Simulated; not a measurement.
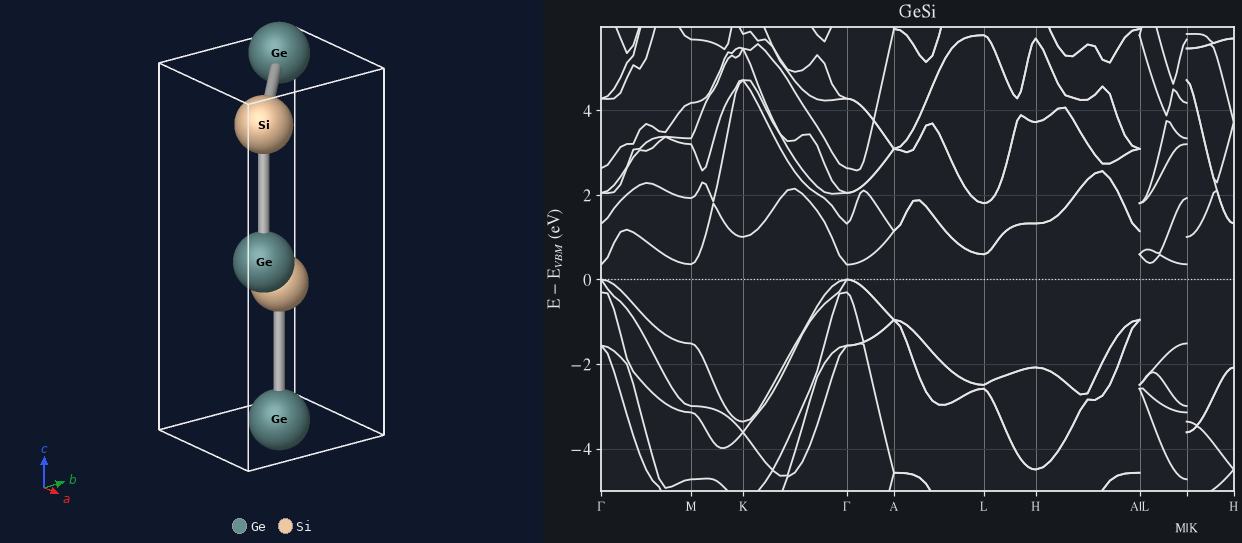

Band structure, beside the structure. Energies are counted from the top of the valence band.

System: wurtzite GeSi, space group P6_3mc, 4 atoms in the cell.

```
Ge Si
1.0
     3.90445    0.00000    0.00000
    -1.95223    3.38135    0.00000
     0.00000    0.00000    6.45078
Ge Si
2 2
Direct
  0.33333 0.66667 0.00039
  0.66667 0.33333 0.50039
  0.33333 0.66667 0.37461
  0.66667 0.33333 0.87461
```

Method: LDA, built-in PAW, no spin polarisation, no spin-orbit coupling, 8×8×4 k mesh, 420 eV cutoff, Fermi-Dirac smearing of 0.05 eV.

> What does the band structure say about the gap?

A semiconductor. The gap along this path is 0.35 eV and direct: both edges lie at Γ. At M the lowest conduction band lies only 0.01 eV higher.

> What are the direct gaps at L, Γ and A?

The direct gaps are 3.09 eV at L, 0.35 eV at Γ and 2.10 eV at A.

> How much do the top valence band and the lowest conduction band disperse along the path?

The top valence band spans 3.5 eV and the lowest conduction band 2.2 eV.

Spin-orbit coupling is left out, which matters for Ge. The PAW data sets were made with another functional. LDA, GGA and most meta-GGA functionals understate gaps. The cell comes from a database of computed structures, and whether it is the stable form of this composition wasn't checked.

A run of the LDA band structure behind this (4 atoms in its input) needed 18 s (wall time) on one thread of Intel Xeon at 2.3 GHz, with a peak memory of 0.44 GiB. The command was `dft run input.yaml --threads 1 --pin off --max-ram 3584MiB --backend cpu --events-out ev --progress --plain --runs-dir out`. The host was shared, and the program was a development build.
